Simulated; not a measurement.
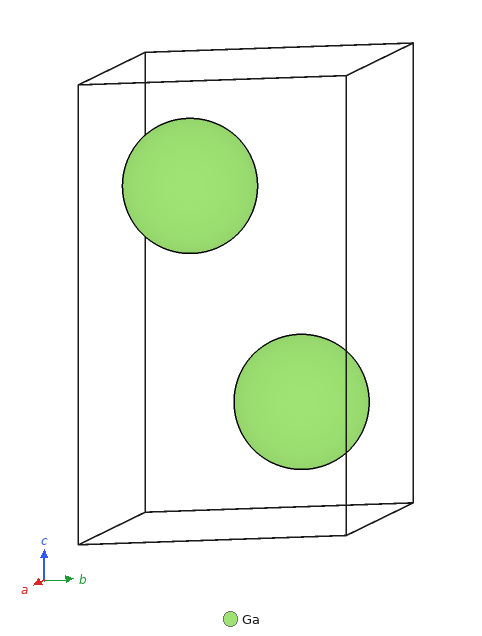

Drawn in the spheres-only manner and seen slightly off an axis. The wireframe shows the conventional unit cell.

Lattice: a = 2.92 Å, b = 2.92 Å, c = 4.86 Å, α = 90.00°, β = 90.00°, γ = 120.00°.

How many atoms are there in one cell?

Answer. 2 (gallium), counting shared atoms by their share.

Determine the space group.

Answer. P6_3/mmc (No. 194), with Ga on 2c.

Which textbook structure type do you recognise?

Answer. Hexagonal close-packed (Mg type).

Starting structure: a structure listed in the Materials Project, with elements exchanged, so it need not be a known form of the compound. The geometry comes from a coarse first relaxation with DFT PBE+D3(BJ), scalar-relativistic, plane waves, PAW.

Run time: a run of the PBE+D3(BJ) cell relaxation behind this took 3.8 s of wall time on one thread of Intel Xeon 6975P-C (Granite Rapids). Shared host; development build.
